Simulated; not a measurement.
Single-point calculation, with input and output: LiCrS$_{2}$

- system: LiCrS$_{2}$ (4 atoms in the cell)
- method: DFT PBE, scalar-relativistic, plane waves, PAW, spin-polarised

The structure derives from a Materials Project entry. It belongs to a series of runs on one base structure; here: input drawn at random. Figures and captions count atoms from 1; the log counts them from 0 in places.

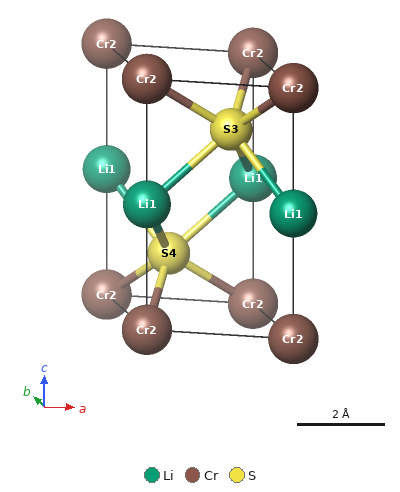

*The structure (ball-and-stick view of the cell of the calculation, seen slightly off an axis; atoms are numbered from 1 in the order of the input).*

The input:
```yaml
crystal:
  lattice:
    - [3.4943033046, 0.0, 0.0]
    - [-1.7471516523, 3.0261554303, 0.0]
    - [0.0, 0.0, 5.97137878]
  atoms:
    - { symbol: Li, position: [0.0, 0.0, 0.5] }
    - { symbol: Cr, position: [0.0, 0.0, 0.0], spin: 2.96 }
    - { symbol: S, position: [0.6666666667, 0.3333333333, 0.77636454] }
    - { symbol: S, position: [0.3333333333, 0.6666666667, 0.22363546] }
basis:
  ecutwfc: "22 Ry"
kpoints:
  mp_grid: { grid: [6, 6, 4] }
hamiltonian:
  xc: pbe
scf:
  occupations: { method: gaussian, width: 0.1 }
  lower_state_search: "off"
output:
  forces: true
  stress: true
  eigenvalues: true
  populations: true
  efg: {}
magnetization:
  spin_polarized: true
```

Hardware: 1 thread of an x86-64 CPU, shared host.

Command:
```bash
dft run input.yaml --threads 1 --pin off --max-ram 1331MiB --backend cpu --events-out ev --progress --plain --runs-dir out
```

Log:
```
Warning: basis.ecutwfc = 299.325248705868 eV is below the records' recommended 420 eV, and the density's cutoff is lower with it unless basis.ecutrho_ratio is high enough to keep the records' density cutoff: compare with a run at a higher cutoff
Engine: dft, x86_64-unknown-linux-gnu
Pseudopotentials: kind: paw
Pseudopotential: Li, paw, valence charge 3, recommended cutoff 420 eV (normal), Li.paw
Pseudopotential: Cr, paw, valence charge 14, recommended cutoff 420 eV (normal), Cr.paw
Pseudopotential: S, paw, valence charge 6, recommended cutoff 420 eV (normal), S.paw
Functional definition: PBE
  parameter kappa = 0.804
  parameter beta = 0.06672455060314922
  exchange = pbe_x(kappa = kappa, mu = beta*pi^2/3)
  correlation = pbe_c(beta = beta)
Crystal: 4 atoms, lattice volume = 63.143 Å³
Basis set: ecut = 299.325248705868 eV, 713 PW (Γ), exchange–correlation on 40×40×72 points (8 copies of the dense FFT grid, shifted against one another)
Bands: 20, of which v1, the nominal top of the filled ones, is band 15 counted from 1 (14 counted from 0)
Symmetry: 12 space group operations
Space group: P-3m1 (ITA 164), of the structure as read, at distance tolerance 4.0e-5 Å
Magnetic group: BNS 164.85 (UNI 1315), of the structure as read, at distance tolerance 4.0e-5 Å
k-points: 24 of 144
Non-local potential: Li, projectors of the file, l = 0: 3, l = 1: 2, l = 2: 1
Non-local potential: Cr, projectors of the file, l = 0: 3, l = 1: 2, l = 2: 3, l = 3: 1
Non-local potential: S, projectors of the file, l = 0: 2, l = 1: 2, l = 2: 2
PAW form: soft (Blöchl's): semilocal exchange-correlation on the pseudo side does not see the compensation charge
PAW one-centre angular grid: Li, 110 points (default); XC on 64 Gauss nodes
PAW one-centre angular grid: Cr, 590 points (default); XC on 64 Gauss nodes
PAW one-centre angular grid: S, 110 points (default); XC on 64 Gauss nodes
Initial density: superposition of atomic densities (chi_scale 0.1, normalization cell, long waves kept (reshape's long-wave potential 0.00 eV rms))
Starting moments: Σ|m| = 2.96 μB on 1 of 4 sites
Initial wavefunctions: pseudopotential atomic-orbital guess
Functional: x = pbe(κ = 0.804, μ = 0.2195149727645171), c = pbe(β = 0.06672455060314922)
SCF iter   1: F=—  HF=-5390.454726 eV  |F-HF|=—  |Δ(HF+E_count)|=         —  Δρ=3.87e-2 (↑3.35e-2 ↓3.87e-2)  dr2=3.36e0  dr2_m=1.88e-1  M=2.965 μB ∫|m|=3.112 μB  β_m=0.30  ethr=3.10e-3  ⟨swp⟩=4.7  Hψ=3973  notcnv=0
preconditioner: auto → Resta (q_TF=auto, 2.396 Å⁻¹)  ε∞=6.6  [insulator: Δε(μ)=0.176 eV  Ē_g=8.627 eV  σ=0.100 eV  W_gap=0.72  n_scr=22 (ndim 8)  ℏωp=20.4 eV  f_vac=0.000  D(μ)=0.59/eV (n_scr^D=2)  ε∞_Penn≈6.6]
spin=Collinear: Resta preconditioning applied to the charge; magnetization (m = ρ↑ − ρ↓) channel mixes plain (no charge-response kernel on spin).
SCF iter   2: F=—  HF=-5390.140234 eV  |F-HF|=—  |Δ(HF+E_count)|=   3.14e-1  Δρ=2.76e-2 (↑2.76e-2 ↓1.85e-2)  dr2=2.17e-1  dr2_m=2.19e-1  M=2.999 μB ∫|m|=3.224 μB  β_m=0.30  ethr=3.10e-3  ⟨swp⟩=2.7  Hψ=2037  notcnv=0  defer=47
Mixer restart at iter 2: flushing history
spin-set hold released at iteration 2 (the charge has settled, or the pull on large starting moments outlasts its swing): the magnetisation degrees of freedom join the quasi-Newton model from the next iteration; the mixer history was flushed
SCF iter   3: F=—  HF=-5390.216044 eV  |F-HF|=—  |Δ(HF+E_count)|=   7.58e-2  Δρ=1.98e-2 (↑1.98e-2 ↓1.40e-2)  dr2=1.31e-1  dr2_m=1.14e-1  M=3.000 μB ∫|m|=3.233 μB  β_m=0.65  ethr=7.48e-4  ⟨swp⟩=1.5  Hψ=1203  notcnv=0  defer=47
SCF iter   4: F=—  HF=-5390.314466 eV  |F-HF|=—  |Δ(HF+E_count)|=   9.84e-2  Δρ=3.35e-3 (↑3.35e-3 ↓2.42e-3)  dr2=2.56e-2  dr2_m=2.13e-4  M=3.000 μB ∫|m|=3.259 μB  β_m=0.54  ethr=4.50e-4  ⟨swp⟩=2.7  Hψ=1726  notcnv=0  defer=47
SCF iter   5: F=—  HF=-5390.311854 eV  |F-HF|=—  |Δ(HF+E_count)|=   2.61e-3  Δρ=1.50e-3 (↑1.50e-3 ↓8.75e-4)  dr2=3.20e-3  dr2_m=2.62e-4  M=3.000 μB ∫|m|=3.253 μB  β_m=0.77  ethr=8.81e-5  ⟨swp⟩=2.0  Hψ=1351  notcnv=0  defer=47
SCF iter   6: F=—  HF=-5390.312694 eV  |F-HF|=—  |Δ(HF+E_count)|=   8.40e-4  Δρ=3.80e-4 (↑3.52e-4 ↓3.80e-4)  dr2=5.01e-4  dr2_m=7.36e-6  M=3.000 μB ∫|m|=3.251 μB  β_m=0.89  ethr=1.10e-5  ⟨swp⟩=2.2  Hψ=1349  notcnv=0  defer=47
SCF iter   7: F=—  HF=-5390.312953 eV  |F-HF|=—  |Δ(HF+E_count)|=   2.59e-4  Δρ=1.18e-4 (↑1.18e-4 ↓6.32e-5)  dr2=2.65e-5  dr2_m=8.96e-7  M=3.000 μB ∫|m|=3.250 μB  β_m=0.90  ethr=1.73e-6  ⟨swp⟩=2.1  Hψ=1275  notcnv=0  defer=47
SCF iter   8: F=—  HF=-5390.312930 eV  |F-HF|=—  |Δ(HF+E_count)|=   2.30e-5  Δρ=1.85e-5 (↑1.85e-5 ↓1.85e-5)  dr2=6.64e-7  dr2_m=1.23e-8  M=3.000 μB ∫|m|=3.250 μB  β_m=0.95  ethr=9.15e-8  ⟨swp⟩=2.3  Hψ=1454  notcnv=0  defer=47
SCF iter   9: F=-5390.312931 eV  HF=-5390.312931 eV  |F-HF|=1.71e-8  |Δ(HF+E_count)|=   9.39e-7  Δρ=2.69e-6 (↑2.69e-6 ↓2.47e-6)  dr2=1.56e-8  dr2_m=8.23e-10  M=3.000 μB ∫|m|=3.250 μB  ethr=3.45e-10  ⟨swp⟩=7.2  Hψ=4312  notcnv=0
SCF 1 converged in 9 iterations: F = -5390.312931 eV  dr2 = 1.56e-8
  greatest PAW one-centre occupation: 1.000 electrons in one spin orbital (limit 2), on the Cr atom at site 1 (counted from 0), in its partial waves of l = 0
SCF converged after 9 iterations
Magnetization: 3.0000 μB (16.0000 up, 13.0000 down)
Absolute magnetization: 3.2499 μB (∫|ρ↑−ρ↓|, with the PAW one-centre terms)
Spin contamination: 0.0531 ħ² per cell (⟨S²⟩ above its minimum at these occupations)
Per-site moments (μB) at R_I (Å): [(0.0023304672580380954, 1.0751515716224431), (2.6951630352515705, 0.9979923399469722), (-0.03316449698234173, 0.9979923399469725), (-0.03316449698234207, 0.9979923399469722)]
Free energy (F): -5390.312931 eV
Harris-Foulkes:  -5390.312931 eV  (|F-HF|=1.71e-8)
Internal energy: -5390.312931 eV  (E = F + TS)
E sigma→0 (E₀):  -5390.312931 eV
Fermi energy:    8.242486 eV
--- Per-component energies (eV) ---
  E_band       = -353.383666
  E_kinetic    = 579.312388
  E_local      = -2619.735526  (includes V_loc(G=0)·N_el)
  E_nonlocal   = 107.806040
  E_hartree    = 1108.578412
  E_xc         = -345.012448
  E_vxc        = -367.322475  (∫ρ·V_xc dr)
  E_paw        = -2421.595587  (= ΣΔE_a)
  E_vpaw       = -270.602449  (= ΣTr[D̂ρ^β])
  E_aug_tail   = 0.002706  (compensation charges beyond the density's cutoff)
  E_ewald      = -1799.668915
  E_smearing   = -0.000000  (= −TS)
  E_closure    = 0.000000  (closes the sum)
  Σ components = -5390.312931   (vs F -5390.312931, Δ=0.00e0)
--- Forces (eV/Å), atoms counted from 1 ---
  atom   1  Li     0.00000000     0.00000000     0.00000000
  atom   2  Cr     0.00000000     0.00000000     0.00000000
  atom   3  S      0.00000000    -0.00000000     0.07863660
  atom   4  S     -0.00000000     0.00000000    -0.07863660
  max |Σ_I F_I| component: 2.31e-18 eV/Å
--- Stress (GPa, compression-positive) ---
        0.496377       0.000000      -0.000000
        0.000000       0.496377       0.000000
       -0.000000       0.000000      -0.115202
  P = ⅓ Tr σ = 0.2925 GPa (2.925 kbar)
--- PAW observables at the nuclei: V_zz in 10²¹ V/m², potentials from the cell's mean, atoms counted from 1 ---
  atom   1  Li V_zz =    -0.020611   η = 0.0000   by run symmetry: allowed
            electrostatic potential = -169.463687 V   contact ρ = 94.355461 e/Å³   contact ρ_s (e/Å³): all electrons -0.001670, valence -0.001566
  atom   2  Cr V_zz =    +0.886442   η = 0.0000   by run symmetry: allowed
            electrostatic potential = -2855.401887 V   contact ρ = 76319.583423 e/Å³   contact ρ_s (e/Å³): all electrons -0.818624, valence +4.152432
  atom   3  S  V_zz =    -1.294669   η = 0.0000   by run symmetry: allowed
            electrostatic potential = -1633.805144 V   contact ρ = 19765.822195 e/Å³   contact ρ_s (e/Å³): all electrons -0.084628, valence -0.090763
  atom   4  S  V_zz =    -1.294669   η = 0.0000   by run symmetry: allowed
            electrostatic potential = -1633.805144 V   contact ρ = 19765.822195 e/Å³   contact ρ_s (e/Å³): all electrons -0.084628, valence -0.090763
--- Band table (eV; the first three rows and the last of 48) ---
  k-point 0 ↑: bands = ["-64.9427", "-37.8251", "-36.2871", "-36.2410", "-36.2410", "-6.0189", "-4.4880", "2.2132", "4.4882", "4.4882", "6.5400", "6.5400", "6.8774", "7.1016", "7.4241", "7.4241", "10.0864", "10.0864", "12.8000", "13.0954"]
  k-point 1 ↑: bands = ["-64.9427", "-37.8254", "-36.2867", "-36.2426", "-36.2426", "-5.9402", "-4.6363", "2.6236", "4.4917", "4.4917", "6.0301", "6.5222", "6.5222", "7.3319", "7.3940", "7.3940", "10.1401", "10.1401", "12.9195", "13.8219"]
  k-point 2 ↑: bands = ["-64.9428", "-37.8258", "-36.2888", "-36.2439", "-36.2439", "-5.8431", "-4.7998", "3.2012", "4.4956", "4.4956", "5.2248", "6.5009", "6.5009", "7.3601", "7.3644", "7.3644", "10.1973", "10.1973", "13.3842", "14.0220"]
  k-point 23 ↓: bands = ["-61.9950", "-37.8229", "-33.4193", "-33.3496", "-33.3496", "-4.2055", "-4.2055", "3.3238", "3.3238", "3.3865", "4.5649", "5.5752", "5.5752", "9.6669", "10.0807", "10.0807", "10.9050", "10.9050", "13.7792", "13.7792"]
--- Löwdin populations: 4 sites ---
  site symbol       q [e]    m [muB]
     0     Li      2.3575     0.0079
     1     Cr     13.3110     3.0423
     2      S      6.5662    -0.0453
     3      S      6.5662    -0.0453
  spilling = 0.006862 (of n_electrons = 29.000000)
```

File populations.tsv:
```
# site	symbol	l	j	q_up	q_dn
# orbitals = lowdin
# n_electrons = 29.000000
# spilling = 0.006862
0	Li	0_1S	-	0.988960	0.988575
0	Li	0_2S	-	0.193744	0.186270
1	Cr	0_3S	-	0.996045	0.996289
1	Cr	0_4S	-	0.277582	0.227950
1	Cr	1_3P	-	2.997840	2.997914
1	Cr	2_3D	-	3.905179	0.912187
2	S	0_3S	-	0.869194	0.866372
2	S	1_3P	-	2.391282	2.439383
3	S	0_3S	-	0.869194	0.866372
3	S	1_3P	-	2.391282	2.439383
```

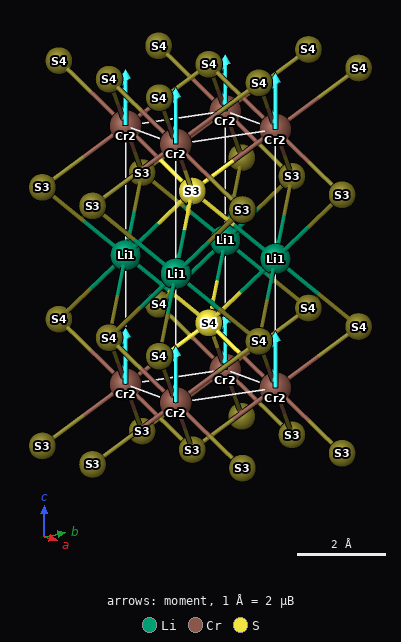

*Magnetic moments of the sites as teal arrows (ball-and-stick view of the cell of the calculation, seen slightly off an axis; neighbours outside the cell are drawn fainter; atoms are numbered from 1 in the order of the input); small moments hardly show. The run is collinear, so the axis drawn is arbitrary.*

Site moments: Cr2 (2.70 μB). They are counted near the atoms and needn't add up to the moment of the cell.

Key numbers:

```csv
quantity,value
outcome,converged
space group (tolerance 0.01 Å),P-3m1 (164)
electrons treated,29
free energy,−5390.3129 eV
Fermi energy,8.242 eV
gap on the k-point mesh,0.73 eV
net moment of the cell,3.00 μB
integrated absolute moment,3.25 μB
pressure,0.29 GPa
largest force (length of the vector),0.079 eV/Å
wall time,10 s
peak memory,0.39 GiB
```

Remarks:

Warnings of the run: the cutoff is below the recommended one. Semilocal DFT without U tends to delocalise the d electrons of such compounds and to underestimate the gap.
